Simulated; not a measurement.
The coordinates of a crystal:

```yaml
crystal:
  lattice:
    - [5.72714, 0.00000, 0.00000]
    - [0.00000, 3.24044, 0.00000]
    - [-0.19682, 0.00000, 4.85455]
  atoms:
    - { symbol: Mg, position: [0.33369, 0.00000, 0.99863] }
    - { symbol: Mg, position: [0.15930, 0.50000, 0.51851] }
    - { symbol: O, position: [0.32660, 0.00000, 0.41685] }
    - { symbol: O, position: [0.18041, 0.50000, 0.87520] }
    - { symbol: Mg, position: [0.83369, 0.50000, 0.99863] }
    - { symbol: Mg, position: [0.65930, 0.00000, 0.51851] }
    - { symbol: O, position: [0.82660, 0.50000, 0.41685] }
    - { symbol: O, position: [0.68041, 0.00000, 0.87520] }
```

Question: Before looking at a picture, describe the arrangement of atoms.

Answer: The formula is MgO. The structure has Cm (No. 8) symmetry and a base-centred monoclinic lattice. Atoms per cell: 8 (4 Mg, 4 O). The polyhedra are MgO4 tetrahedra; they share corners. Mg is coordinated by four O in a distorted tetrahedral arrangement at 1.73 to 2.10 Å. O bonds to four Mg in a distorted tetrahedral arrangement at 1.73 to 2.10 Å. The bonds build a three-dimensional framework.

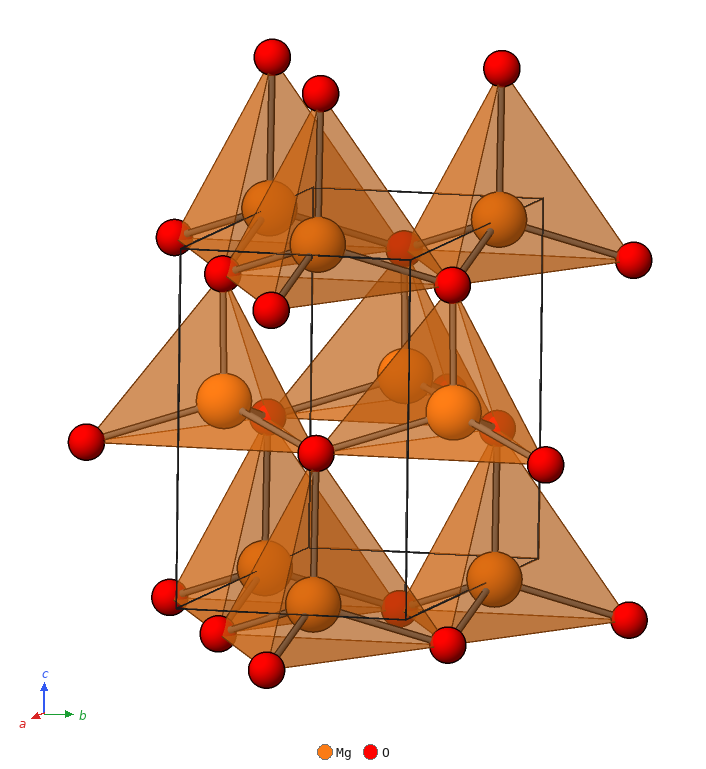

A polyhedral rendering, viewed slightly off an axis. Thin lines show the conventional unit cell, with boundary atoms drawn in all their periodic places. Some neighbours outside the box are added. Colours: magnesium orange, oxygen red.

Starting structure: a structure listed in the Materials Project. The cell was then strained or its atoms displaced on purpose. It was run through an electronic-structure code as a DFT input.

At this level of theory the cell isn't at rest (compressed, at 14 GPa and force components up to 4.2 eV/Å), so its distances can differ from those at equilibrium, the more so the softer the solid.

Run time: the PBE single point behind this (4 atoms in its input) needed 22 s of wall time on one thread (processor not recorded). Command: `dft run input.yaml --threads 1 --pin off --max-ram 1331MiB --backend cpu --events-out ev --progress --plain --runs-dir out`. The program was a development build.
